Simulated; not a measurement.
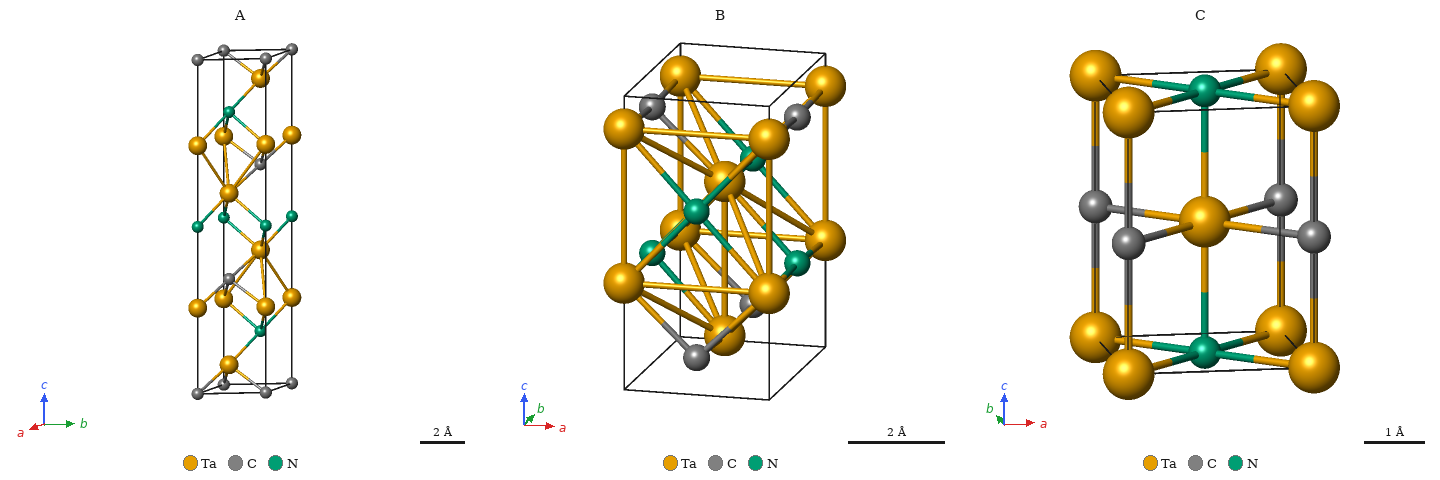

Three structures of Ta₂CN, each relaxed to rest (conventional cells in solid outline, small ones repeated, each panel with its own scale). Method: DFT PBE, scalar-relativistic, plane waves, PAW, without spin polarisation.

> What are the structures shown?

A: 12 atoms a cell on a rhombohedral (trigonal R) lattice, R-3m; B: 8 atoms a cell on a primitive orthorhombic lattice, Pmmn; C: 4 atoms a cell on a primitive tetragonal lattice, P4/mmm.

> Which of these is lowest in energy, and how far above it do the others lie?

A, then B (+22 meV/atom) and C (+42 meV/atom), energies at zero smearing.

> Collect the results in a table.

| panel | structure | E − E(lowest) (meV/atom) | volume (Å³/atom) | gap (eV) |
| --- | --- | --- | --- | --- |
| A | R-3m | 0 | 11.1 | metal |
| B | Pmmn | 22 | 11.1 | metal |
| C | P4/mmm | 42 | 11.0 | metal |

Some of these may be structure types tried for this composition rather than known phases, and the most stable form need not be among them. Gaps are taken on the k-mesh or band path of each run.

Wall times: PBE single point (4 atoms), 1.7 min on one thread; PBE cell relaxation (2 runs, 4 to 8 atoms), 2 to 2.2 min each on 1 to 2 threads. They ran on various AMD EPYC, Arm Neoverse and Intel Xeon processors. This isn't a like-for-like benchmark. The hosts were shared, and the program was a development build.
